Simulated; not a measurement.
System: C, space group Fd-3m (No. 227).

The cell holds 2 atoms.

Method: volume and cell lengths of one structure relaxed by several density functionals; plane waves with PAW datasets, Γ-centred k mesh. All runs: no spin polarisation.

- occupations: Gaussian
- smearing width: 0.02 eV

The space group named is that of the starting cell.

What does the calculation give for the volume by functional? The cases: PBEsol; PBE; PBE+D3(BJ).

PBEsol gives 5.61038 Å³/atom, PBE+D3(BJ) 5.62498 Å³/atom and PBE 5.69446 Å³/atom.

```csv
functional,volume (Å³/atom),gap on the k mesh (eV)
PBEsol,5.61038,4.066
PBE,5.69446,4.151
PBE+D3(BJ),5.62498,4.179
```

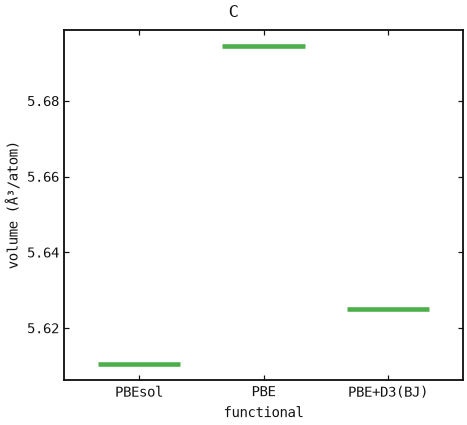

Cost: 3 of the runs behind this (inputs of 2 atoms) took 2 to 2.2 s of wall time each, on 1 to 4 threads of AMD EPYC 7R43 (Zen 3) or Intel Xeon 6975P-C (Granite Rapids). The hosts were shared, and the program was a development build.
